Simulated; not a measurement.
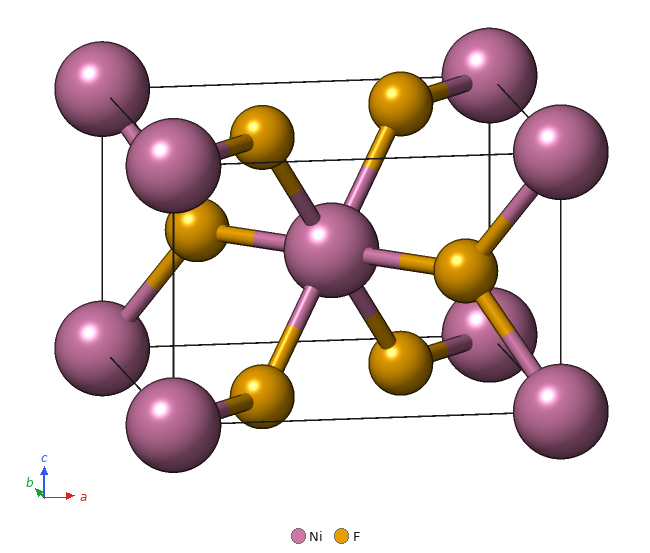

Crystal structure, ball-and-stick style, seen slightly off an axis. Lines trace the edges of the conventional unit cell.

The cell is given by a = 4.459 Å, b = 4.548 Å, c = 2.995 Å, α = 90.00°, β = 90.00°, γ = 90.00°.

### Count the atoms and give the formula.

NiF2. The cell holds 2 Ni, 4 F, counting shared atoms by their share.

### Which space group does it belong to?

Pnnm (No. 58), with Ni on 2a and F on 4g.

### What is the coordination of Ni?

Six F in a distorted octahedral arrangement at about 1.9 Å.

Provenance: a structure listed in the Materials Project. Earlier steps of the study may have refined or changed the cell and positions. It was the input of a calculation with the program.

At this level of theory the cell isn't at rest (compressed, at 20 GPa and force components up to 1.9 eV/Å), so its distances can differ from those at equilibrium, the more so the softer the solid.

Time and hardware: the PBE+U single point behind this (6 atoms in its input) took 42 s on one thread of Intel Xeon 6975P-C (Granite Rapids), with a peak memory of 0.62 GiB. The host was shared, so the time is rough. The program was a development build.
